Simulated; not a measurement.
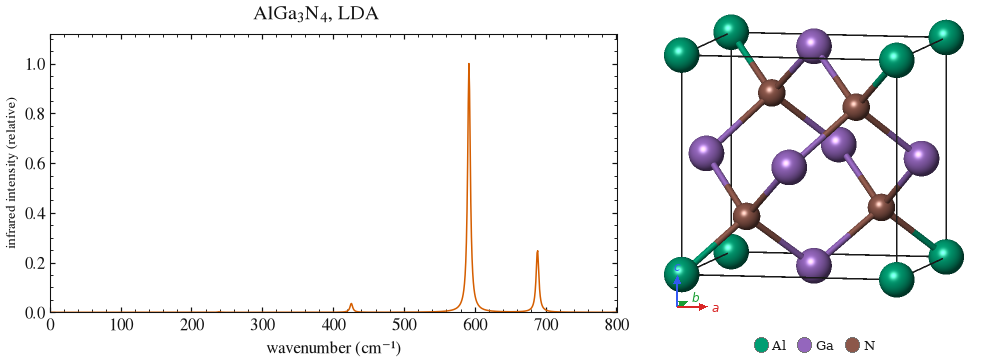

The plot gives the computed infrared spectrum of the zone-centre phonons for AlGa₃N₄, space group P-43m (No. 215). Lines are broadened by Lorentzians of 4.6 cm⁻¹ full width; the spectrum is scaled to its strongest line. These are zero-field (TO) frequencies; inactive modes don't show. The conventional cell is drawn beside the plot.

Structure:
```
Al Ga N
1.0
     4.39726    0.00000    0.00000
     0.00000    4.39726    0.00000
     0.00000    0.00000    4.39726
Al Ga N
1 3 4
Direct
  0.00000 0.00000 0.00000
  0.50000 0.50000 0.00000
  0.50000 0.00000 0.50000
  0.00000 0.50000 0.50000
  0.75486 0.75486 0.24514
  0.75486 0.24514 0.75486
  0.24514 0.75486 0.75486
  0.24514 0.24514 0.24514
```

Computed with an electronic-structure code: infrared-active and silent optical phonons at the zone centre of an insulator with atoms at rest in the given cell, intensity summed over the level, zero macroscopic field, imaginary frequencies are negative; PAW. Level: LDA, no spin polarisation.

| setting | value |
| --- | --- |
| wave cutoff | 420 eV |
| k mesh | 6×6×6 |
| occupations | fixed |
| volume relative to the relaxed cell | 0.98 |

This calculation gives: strongest infrared line 591.8 cm⁻¹ and highest clear line 688.5 cm⁻¹.

Now the cell is expanded by 4.1 % in volume, to 11.06 Å³/atom. How do these quantities change?

The strongest infrared line falls from 591.8 to 559.2 cm⁻¹ (−5.5 %) and the highest clear line falls from 688.5 to 646.1 cm⁻¹ (−6.2 %). The shift of the strongest infrared line amounts to a Grüneisen parameter of 1.42.

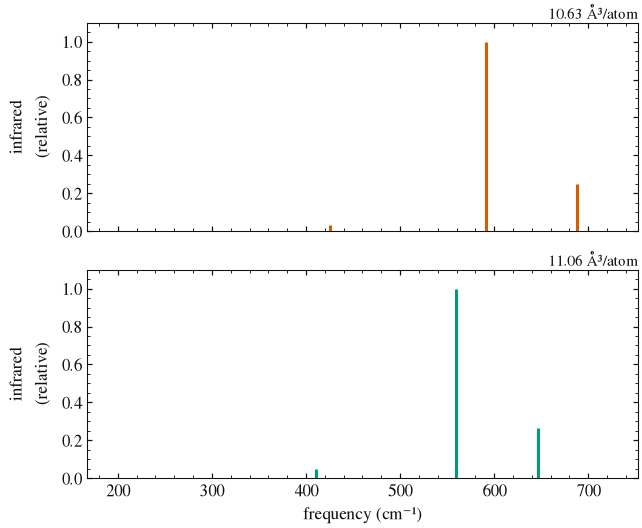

The two results together.

For both, limits of the calculation: response not fully shown to be converged on the k mesh.

Two timed runs behind this (LDA phonon) took 2.7 min of wall time each, on 2 threads of Arm Neoverse V2. Launch command: `dft run input.yaml --threads 2 --pin off --max-ram 6144MiB --backend cpu --events-out ev --progress --plain --runs-dir out`. The hosts were shared, so the times are rough. The program was a development build.
